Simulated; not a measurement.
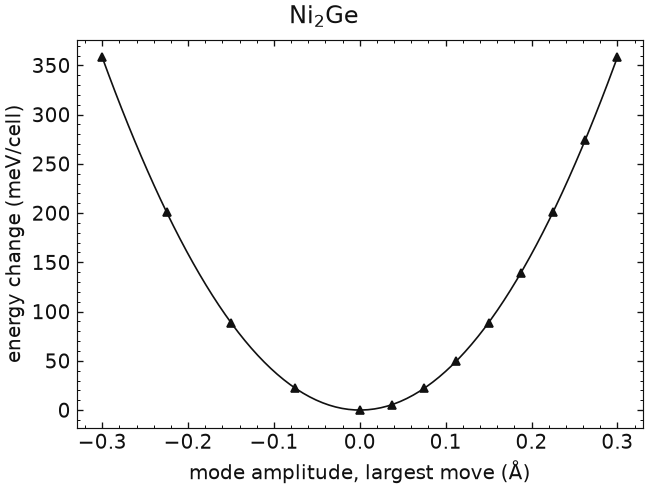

The picture above shows the energy change against mode amplitude for Ni₂Ge, space group P6_3/mmc (No. 194).

Structure:
```yaml
crystal:
  lattice:
    - [3.97196, 0.00000, 0.00000]
    - [-1.98598, 3.43982, 0.00000]
    - [0.00000, 0.00000, 5.01406]
  atoms:
    - { symbol: Ni, position: [0.66667, 0.33333, 0.25000] }
    - { symbol: Ni, position: [0.33333, 0.66667, 0.75000] }
    - { symbol: Ni, position: [0.00000, 0.00000, 0.00000] }
    - { symbol: Ni, position: [0.00000, 0.00000, 0.50000] }
    - { symbol: Ge, position: [0.66667, 0.33333, 0.75000] }
    - { symbol: Ge, position: [0.33333, 0.66667, 0.25000] }
```

Displacement pattern for amplitude 1 (x, y, z for each atom, in the order of the cell):
```
atom     x     y      z
 Ni1  0.00  0.00   1.00
 Ni2  0.00  0.00  -1.00
 Ni3  0.00  0.00   0.00
 Ni4  0.00  0.00   0.00
 Ge5  0.00  0.00   0.89
 Ge6  0.00  0.00  -0.89
```

Computed with an electronic-structure code: a normal mode of the cell frozen into a crystal at growing amplitude, by plane-wave density functional theory with PAW datasets, free energies less that of the undisturbed cell; scalar-relativistic. Level: PBEsol, no spin polarisation.

- wave cutoff: 420 eV
- k mesh: 12×12×10
- occupations: Gaussian
- smearing width: 0.15 eV
- k shift: (0, 0, 0) (mesh steps)
- start: relaxed

The points at mode amplitude −0.225, −0.075, 0.15 and 0.3 follow from computed ones by symmetry.

Q: Is the starting structure at a minimum along this coordinate?

A: Yes: the energy rises on both sides of the starting structure, which is therefore a minimum along this path.

Q: What does the calculation give for the harmonic force constant k (E = k x²/2 near the start)?

A: 7.83 eV/Å².

Caveats: no spin polarisation, a magnetic state may lie lower.

Run times: 9 of the runs behind this (PBEsol single point; inputs of 6 atoms) took 24 to 33 s of wall time each (median 25 s), on 1 to 2 threads of Arm Neoverse V1 or Intel Xeon Platinum 8375C (Ice Lake). Launch command of the longest: `dft run input.yaml --threads 2 --pin off --max-ram 5120MiB --backend cpu --events-out ev --progress --plain --runs-dir out`. The hosts were shared with other jobs. The program was a development build.
